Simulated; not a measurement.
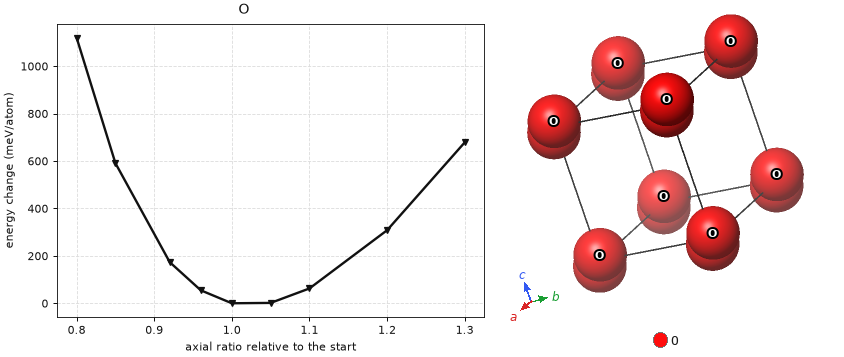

Plotted: energy change against relative axial ratio for O, space group R-3m (No. 166). The cell is drawn beside the plot.

The given structure:
```xyz
2
Lattice="1.4233 0.8218 3.4083 -1.4233 0.8218 3.4083 0.0000 -1.6435 3.4083" Properties=species:S:1:pos:R:3 pbc="T T T"
O     0.0000    0.0000    0.5900
O     0.0000    0.0000    9.6349
```

Computed with an electronic-structure code: deformation of a crystal at fixed volume, lengths along the axis scaled against those across it, fractional coordinates fixed, by plane-wave density functional theory with PAW datasets, free energies less that of the undisturbed cell; scalar-relativistic. Level: r2SCAN, collinear spin.

wave cutoff 500 eV; k mesh 12×12×12; occupations Gaussian; smearing width 0.05 eV; k shift (0, 0, 0) (mesh steps); start as given; path axial; axis direction (0, 0, 1) (Cartesian unit vector).

At which relative axial ratio is the energy change least?

The lowest computed point is at relative axial ratio 1.00 (0 meV/atom).

Note: gap closes along the scan on a mesh chosen for the insulator; reference crystal is not relaxed; state may not be the lowest; the atomic fractions, and in a volume scan the shape, are frozen while scaling, which makes layered, chain and framework solids too stiff.

Timing: 8 of the runs behind this (r2SCAN single point; inputs of 2 atoms) took 22 to 33 s of wall time each (median 25 s), on one thread of Arm Neoverse V1. Launch command: `dft run input.yaml --threads 1 --pin off --max-ram 2560MiB --backend cpu --events-out ev --progress --plain --runs-dir out`. The hosts were shared, so the times are rough. The program was a development build.
